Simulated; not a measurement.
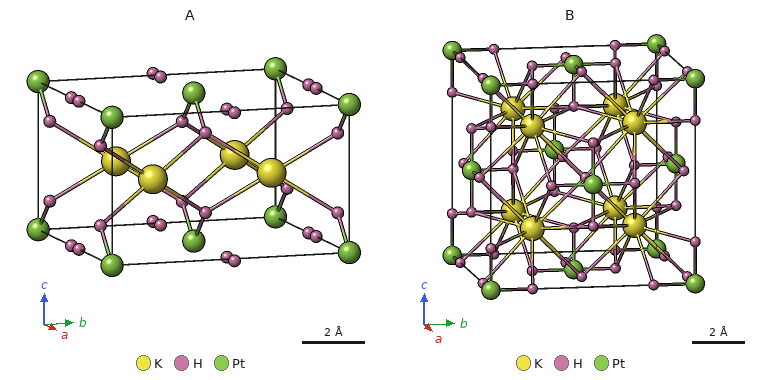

Two structures of K2H6Pt, each relaxed to rest (conventional cells in solid outline, small ones repeated, not to one scale). Method: DFT, PBEsol, plane waves, PAW, without spin polarisation.

Which structures are these?

Answer. A: 18 atoms a cell on a base-centred orthorhombic lattice, Cmmm. B: 36 atoms a cell on a face-centred cubic lattice, Fm-3m.

Which form lies lower?

Answer. B is lower, by 235 meV/atom at this level of theory (energies at zero smearing). Volumes: A 16.7, B 14.6 Å³/atom.

One or both may be structure types tried for this composition rather than known phases.

Of two timed runs behind this (PBEsol relaxation; inputs of 9 atoms), the shorter took 3.3 s of wall time and the longer 3 min, on 4 threads of Arm Neoverse V1 or Arm Neoverse V2. The hosts were shared, and the program was a development build.
